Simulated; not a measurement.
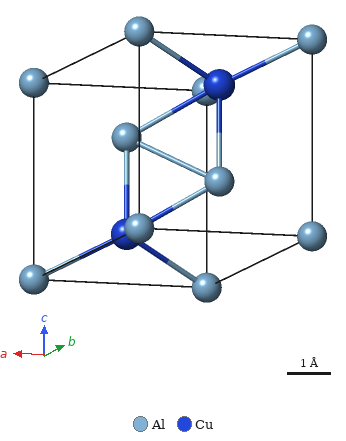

Phonons of crystalline Al3Cu2, space group P-3m1 (No. 164), at the zone centre. A ball-and-stick model of the cell of the calculation, seen from a free direction.

All numbers below come from an electronic-structure code, DFT PBEsol, scalar-relativistic, plane waves, PAW. Settings: plane-wave cutoff 420 eV; k-point mesh 12 × 12 × 8; occupations fermi dirac; smearing width 0.15 eV; no spin polarisation.

The frequencies depend somewhat on the k-mesh and the smearing.

### List the optical modes.

The calculation's cell holds 5 atoms, so there are 12 optical modes, in 8 levels. The optical modes span 2E_g + 2A₁g + 2A₂u + 2E_u. No level is unstable.

```csv
level,symmetry,frequency (cm⁻¹),activity
1,E_g,125,Raman-active
2,A₁g,154,Raman-active
3,A₂u,183,infrared-active
4,E_u,199,infrared-active
5,E_g,271,Raman-active
6,E_u,322,infrared-active
7,A₂u,322,infrared-active
8,A₁g,355,Raman-active
```

The crystal is a metal, so free carriers screen the infrared response.

The displacement patterns (one member of each degenerate set), 6 of the levels:

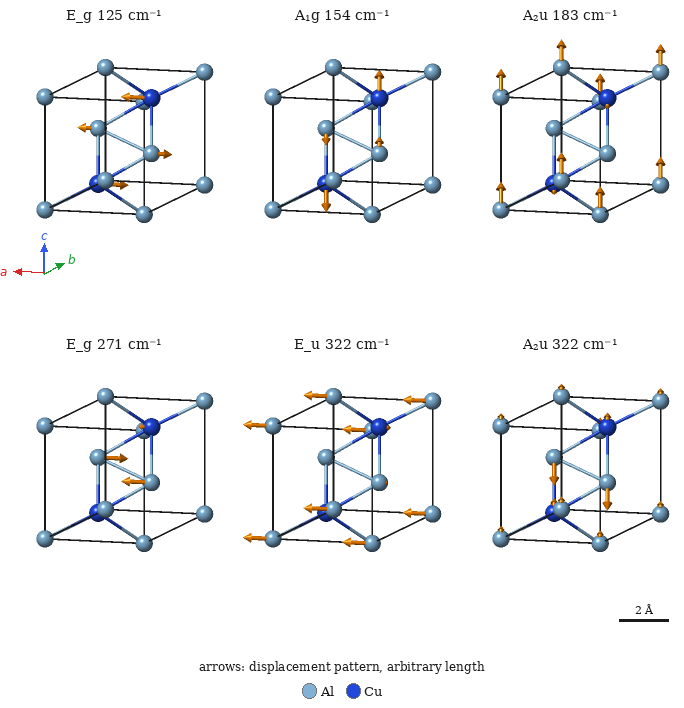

A run of the PBEsol phonon calculation behind this needed 5.1 min on 2 threads of Arm Neoverse V1, with a peak memory of 2.3 GiB. Command: `dft run input.yaml --threads 2 --pin off --max-ram 7168MiB --backend cpu --events-out ev --progress --plain --runs-dir out`. The host was shared with other jobs. The program was a development build.
